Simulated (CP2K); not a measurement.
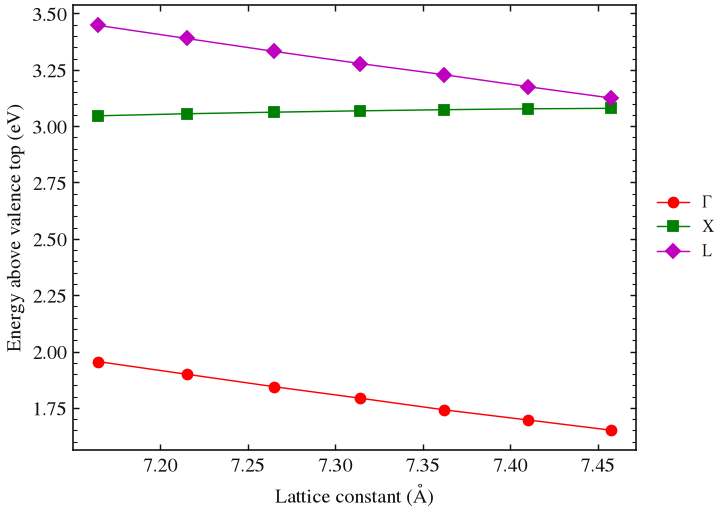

Lowest conduction level at each named k point, counted from the valence-band top at Γ.

System: antifluorite-type Na2Te, space group Fm-3m (No. 225), 3 atoms in the primitive cell. The cell is scaled uniformly. CP2K 2026.2; LDA, GTH_POTENTIALS Te GTH-PADE-q6, Na GTH-PADE-q9; TZVP-MOLOPT-PBE-GTH basis, no spin polarisation, no spin-orbit coupling, 6×6×6 k mesh.

**How does each level move from a = 7.165 Å to a = 7.457 Å?**

Γ falls by 0.31 eV, X rises by 0.03 eV and L falls by 0.33 eV.

**Which of these conduction levels is lowest, and does that change?**

The lowest is the one at Γ, over the whole range, so among these points the gap stays direct.

**What are the deformation potentials dE/d ln V?**

Straight lines against ln V have slopes of −2.5 eV at Γ, +0.3 eV at X and −2.7 eV at L.

The values:
```
       cell  Γ (eV)  X (eV)  L (eV)
a = 7.165 Å    1.96    3.05    3.45
a = 7.215 Å    1.90    3.06    3.39
a = 7.265 Å    1.84    3.06    3.33
a = 7.314 Å    1.79    3.07    3.28
a = 7.362 Å    1.74    3.07    3.23
a = 7.410 Å    1.70    3.08    3.17
a = 7.457 Å    1.65    3.08    3.12
```

The basis of atomic orbitals isn't converged, which shifts gaps and empty levels. Spin-orbit coupling is left out, which matters for Te. LDA, GGA and most meta-GGA functionals understate gaps.

Timing: 7 timed runs behind this (LDA single point; inputs of 3 atoms) needed 20 to 25 s of wall time each (median 21 s), on 2 threads of Arm Neoverse V1. Launch command: `OMP_NUM_THREADS=2 cp2k.psmp -i na2te_eos.inp -o na2te_eos.out`. The hosts were shared with other jobs.
